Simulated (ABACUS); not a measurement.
# BeNi: 7 runs along one coordinate

System: BeNi (Pm-3m, 2 atoms in the cell).
Method: Kohn-Sham DFT of a periodic cell, PBE, PseudoDojo NC SR 0.4.1 PBE standard, spin-polarised (ABACUS 3.10.1).

The 7 runs differ only in the geometry, by an even scaling of the cell at fixed fractional positions. The structure derives from a Materials Project entry.

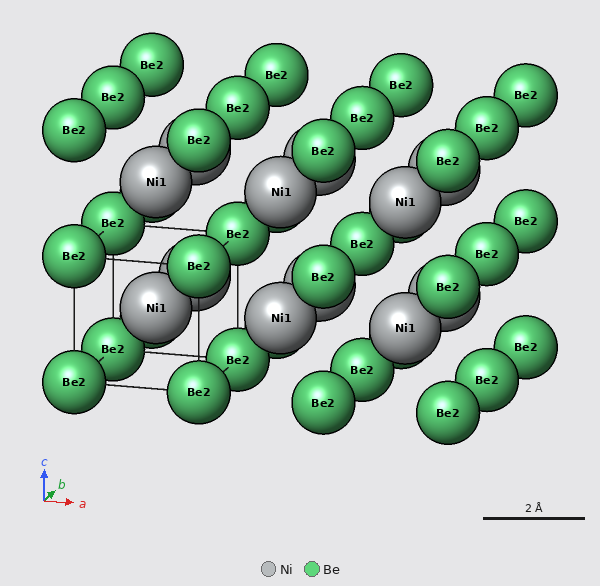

Figure 1. The structure of run 4 (spheres-only view of the cell of the calculation, repeated 3 × 2 × 2, seen slightly off an axis; atoms are numbered from 1 in the order of the input).

### The input of run 4
```
INPUT_PARAMETERS
suffix              BeNi
calculation         scf
basis_type          pw
pseudo_dir          ./
symmetry            1
dft_functional      pbe
ecutwfc             98
pseudo_rcut         10
nspin               2
nbands              16
ks_solver           dav
smearing_method     fd
smearing_sigma      0.00367493
scf_thr             1e-08
scf_nmax            100
mixing_type         broyden
mixing_beta         0.4
cal_force           1
cal_stress          1
kpar                4
```

### File STRU of run 4
```
ATOMIC_SPECIES
Ni 58.6934 Ni.upf
Be 9.0122 Be.upf

LATTICE_CONSTANT
1.8897261246

LATTICE_VECTORS
2.5869995900 0.0000000000 0.0000000000
0.0000000000 2.5869995900 0.0000000000
0.0000000000 0.0000000000 2.5869995900

ATOMIC_POSITIONS
Direct

Ni
0.0
1
0.5000000000 0.5000000000 0.5000000000 1 1 1 mag 1

Be
0.0
1
0.0000000000 0.0000000000 0.0000000000 1 1 1 mag 0
```

### File KPT of run 4
```
K_POINTS
0
Gamma
10 10 10 0 0 0
```

Command:
```bash
OMP_NUM_THREADS=1 mpirun -np 4 abacus > log
```

Lattice vectors (Å) and fractional positions of run 4:
```
   2.587000    0.000000    0.000000
   0.000000    2.587000    0.000000
   0.000000    0.000000    2.587000
Ni  0.500000  0.500000  0.500000
Be  0.000000  0.000000  0.000000
```

Run 5 differs from it as follows:
```diff
-2.5869995900 0.0000000000 0.0000000000
-0.0000000000 2.5869995900 0.0000000000
-0.0000000000 0.0000000000 2.5869995900
+2.6041325369 0.0000000000 0.0000000000
+0.0000000000 2.6041325369 0.0000000000
+0.0000000000 0.0000000000 2.6041325369
```

### Results, with one run withheld

```csv
run,volume per atom (Å³),"free energy per atom, from the lowest run given (meV)",pressure (GPa)
1,8.137,47.21,20.71
2,8.311,27.75,15.37
3,8.484,13.81,10.50
4,8.657,4.86,6.10
5,8.830,?,?
6,9.003,0.00,−1.40
7,9.176,3.28,−4.65
```

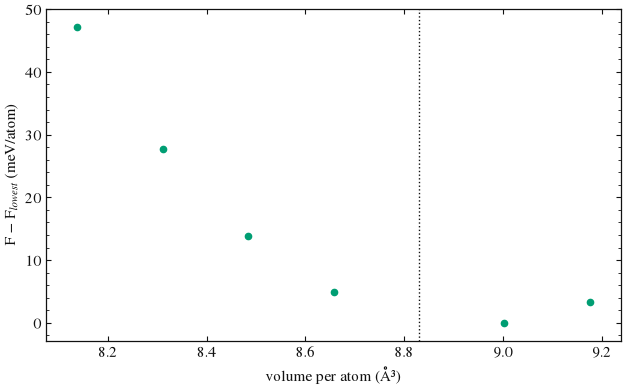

Figure 2. Free energy per atom of the runs given; the dotted line marks run 5.

Fit the runs given and predict run 5.

A cubic polynomial in V^(−2/3) (the Birch–Murnaghan form), fitted to the 6 runs given, misses them by at most 0.02 meV per atom. With x = V^(−2/3) − 0.23795 Å⁻², it reads F = 6.5965 + 2429 x + 2.1334e+05 x² − 14868 x³ (meV per atom). At run 5 it gives 0.39 meV per atom, and the run itself gives 0.39. The slope of the fit gives a pressure −dF/dV of 2.20 GPa there, and the run prints 2.20 GPa. The fit has its minimum at 8.934 Å³ per atom, where V d²F/dV² gives 184 GPa: the bulk modulus at this level, since symmetry fixes the shape and the positions.

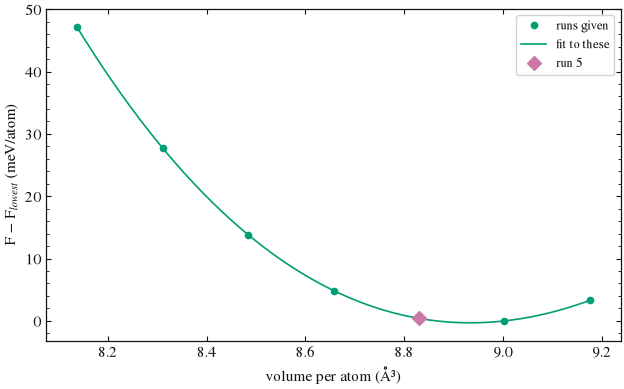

Figure 3. The fit and the withheld run.

### Some lines of the output (run 5)
```
[...]
 E_Fermi        1.1406295276         15.5190608820
 E_Fermi        1.1399256342         15.5094839217
 E_Fermi        1.1412388966         15.5273517736
 E_Fermi        1.1401365871         15.5123540827
 E_Fermi        1.1406697755         15.5196084827
 E_Fermi        1.1404973321         15.5172622701
 E_Fermi        1.1405174691         15.5175362482
 E_Fermi        1.1405104559         15.5174408288
 E_KS(sigma->0) -363.5584447541      -4946.4664046733
 E_Fermi        1.1405026991         15.5173352915
 final etot is -4946.4706244 eV
 EFERMI = 15.517335292 eV
 TOTAL-PRESSURE: 21.982389 KBAR
 !FINAL_ETOT_IS -4946.4706244287799564 eV
```

Run times: 7 timed runs behind this (PBE equation of state; inputs of 2 atoms) took 9.9 to 11 s of wall time each (median 10 s), on 4 MPI ranks of Intel Xeon Platinum 8259CL (Skylake/Cascade Lake). The hosts were shared, so the times are rough.
